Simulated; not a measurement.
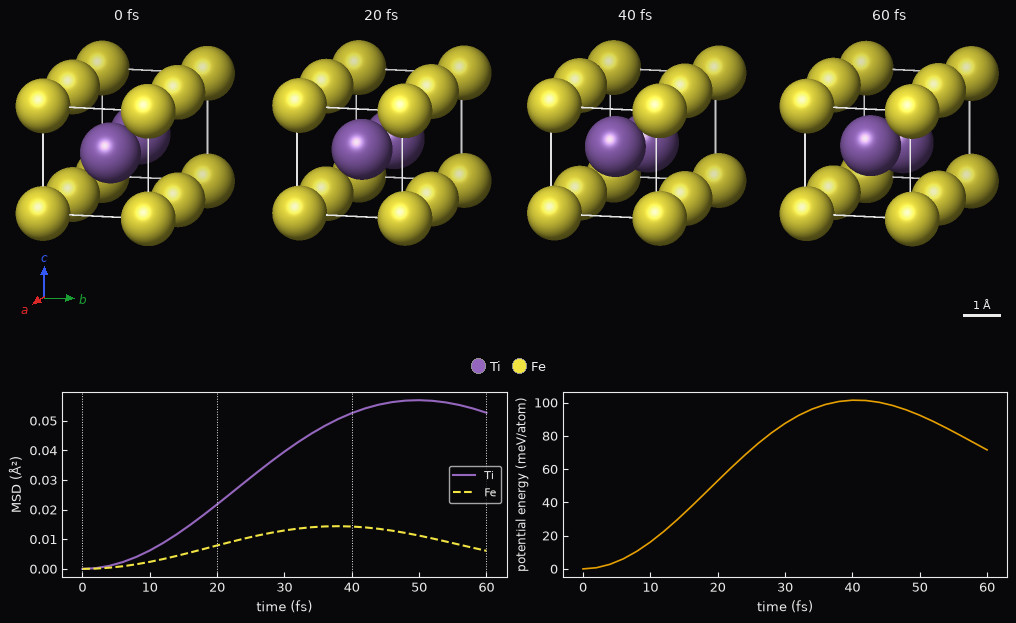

A Born-Oppenheimer molecular dynamics run of a 4-atom cell of TiFe (set up in Pm-3m), 60 fs long. Frames and the history of the run. The picture is a spheres-only view of the simulation cell, seen slightly off an axis.

All numbers below come from DFT, PBE, all-electron LAPW, scalar-relativistic. Set-up: plane-wave cutoff 298 eV; k-point mesh 3 × 6 × 6; Fermi-Dirac smearing 0.08 eV; spin collinear; constant energy (NVE); velocities drawn for 1200 K; time step 2 fs.

Q: What happens in this trajectory?

A: Root-mean-square distances from the starting positions over the second half, with the common drift of all atoms taken out: Ti 0.23 Å, Fe 0.11 Å. The run lasts only 60 fs, too short to tell vibration from diffusion. Over the second half the temperature averages 257 K (spread ±94 K). The first frame carries almost no forces, so kinetic energy first flows into potential energy: the temperature drops from 1200 to 156 K within 40 fs, and without a thermostat its mean stays below the start. The potential energy still changes at the end, so equilibrium isn't shown. The potential energy in the second half lies on average 91.6 meV per atom above the first frame. The mean pressure there is −0.3 GPa. The total energy stays between 0 and 0.13 meV per atom of its start. A straight-line fit has a slope that amounts to +0.087 meV per atom over 60 fs (0.2 % of the mean kinetic energy), and the ripple about it is under 0.1 % of the kinetic energy's fluctuation. With a drift under 2 % and a ripple under 7 %, the integration is accurate.

Time and hardware: the run behind this (4 atoms in its input) took 46 min of wall time on 2 threads of Intel Xeon 6975P-C (Granite Rapids), with a peak memory of 1.1 GiB. Launch command: `dft run input.yaml --threads 2 --pin off --max-ram 6144MiB --backend cpu --events-out ev --progress --plain --runs-dir out`. The host was shared with other jobs. The program was a development build.
